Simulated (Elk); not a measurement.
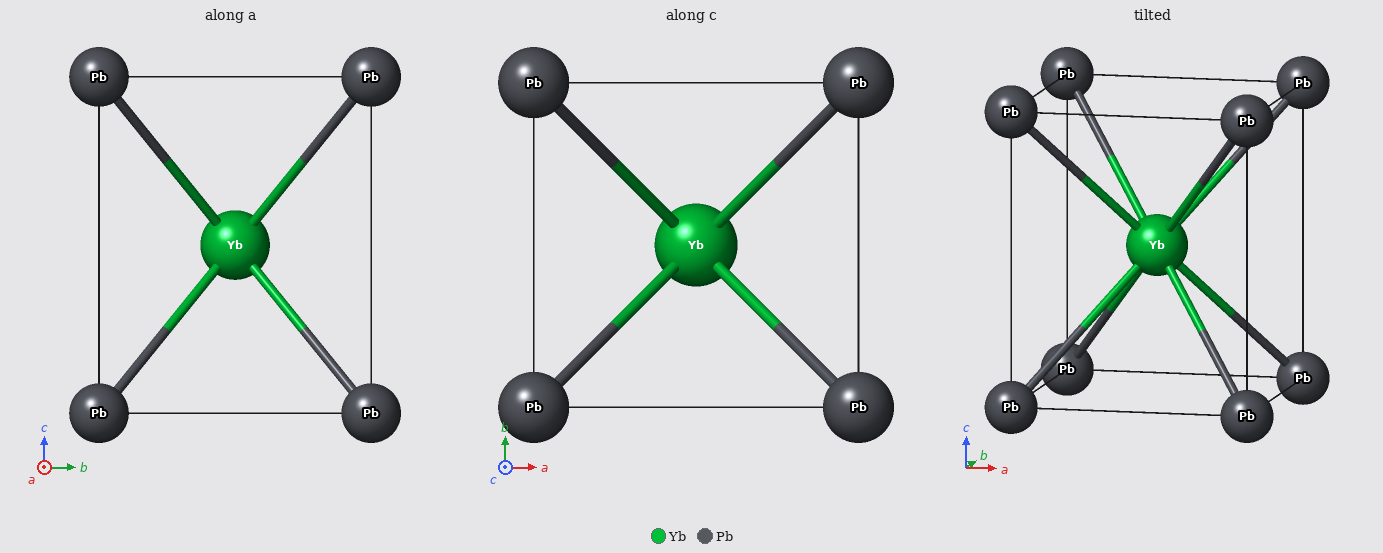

The figure gives a ball-and-stick picture of the atoms, viewed along the a axis, along the c axis and slightly off an axis. Atoms at the boundary of the conventional unit cell (the box) are drawn once for each face, edge or corner they touch.

### Determine the stoichiometry.

YbPb. The cell holds 1 Yb, 1 Pb, counting shared atoms by their share.

### What are the crystal system and the lattice centring?

Primitive tetragonal.

### Which space group does it belong to?

P4/mmm (No. 123), with Yb on 1d and Pb on 1a.

### Which known structure type is this?

CuAu (L1₀) type.

### What kind of network do the bonds form?

The bonds build a three-dimensional framework.

The initial geometry was a structure as deposited in the Crystallography Open Database. Earlier steps of the study may have refined or changed the cell and positions. A calculation with Elk used it as input.

Time and hardware: the Elk run behind this (2 atoms in its input) took 66 s on one thread of Intel Xeon Platinum 8488C (Sapphire Rapids). The command was `OMP_NUM_THREADS=1 elk`. The host was shared, so the time is rough.
